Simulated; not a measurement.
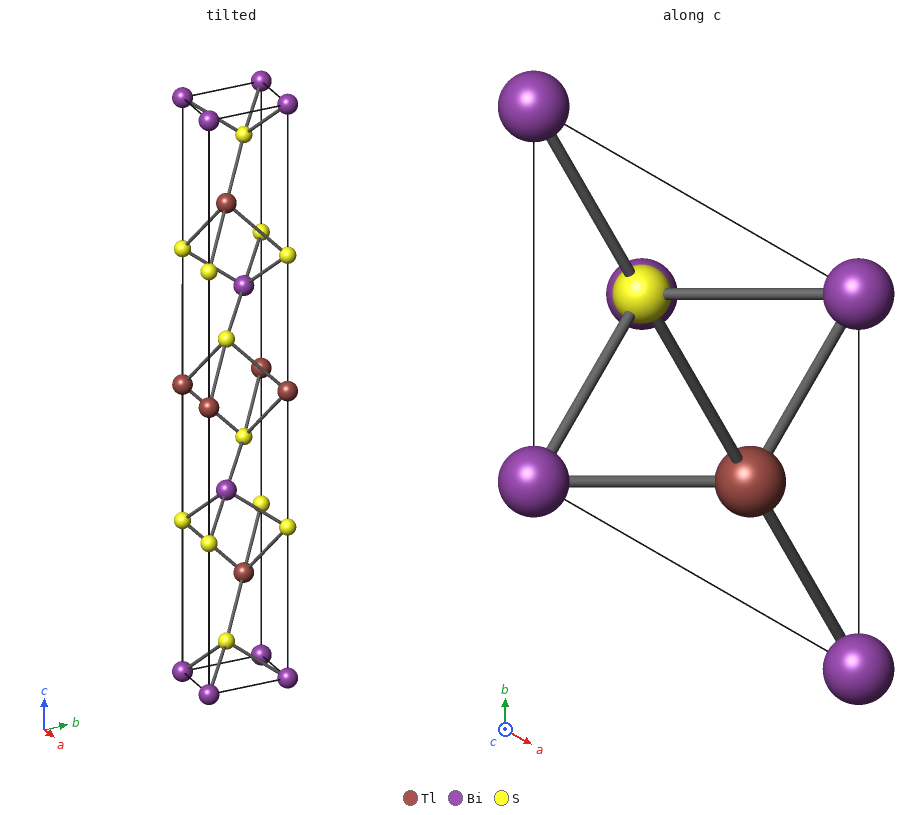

A ball-and-stick rendering, viewed slightly off an axis and along the c axis. The parallelepiped is the conventional unit cell. Cell: a = 4.16 Å, b = 4.16 Å, c = 22.34 Å, α = 90.00°, β = 90.00°, γ = 120.00°.

The model was built from a measured structure from the Crystallography Open Database. Earlier steps of the study may have refined or changed the cell and positions. A calculation with the program used it as input.

### Summary of the structure:

It has the composition TlBiS$_{2}$. The atoms follow space group R-3m (No. 166); the Bravais lattice is rhombohedral (trigonal R). Its structure type: α-NaFeO₂ type. Content of the cell: 3 Tl, 3 Bi, 6 S (Z = 3). Counting contacts within bonding distance, the coordination numbers are Tl 6, Bi 6 and S 6.

The numbers come from an electronic-structure code, DFT LDA, scalar-relativistic, plane waves, PAW, using plane-wave cutoff 420 eV, k-points about 0.15 Å⁻¹ apart, Gaussian smearing of 0.02 eV, no spin polarisation.

### Classify it as metallic or gapped, with the value.

A semiconductor at this level, with a gap of 0.37 eV, direct.

### List the Bader charges.

Tl +0.55 e; Bi +1.20 e; S -0.87 e.

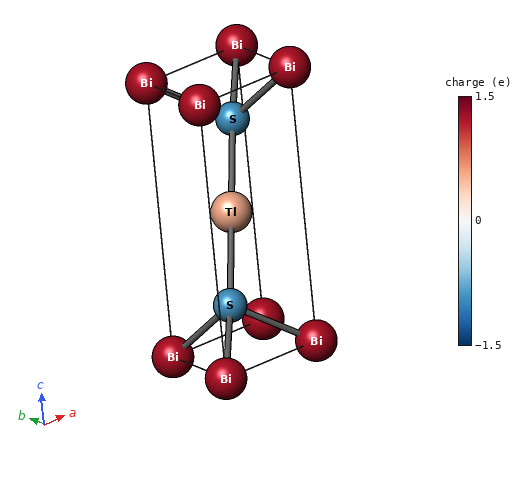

The atoms coloured by those charges. The run's cell of 4 atoms is drawn in a reduced setting, so axes and origin can differ from the first picture.

### Is the structure in equilibrium?

No. The largest force is 0.06 eV/Å, on S. The pressure is -4.2 GPa, so the cell would contract.

The LDA single point behind this (4 atoms in its input) took 69 s of wall time on one thread of Intel Xeon 6975P-C (Granite Rapids). Command: `dft run input.yaml --threads 1 --pin off --max-ram 2560MiB --backend cpu --events-out ev --progress --plain --runs-dir out`. The host was shared, and the program was a development build.
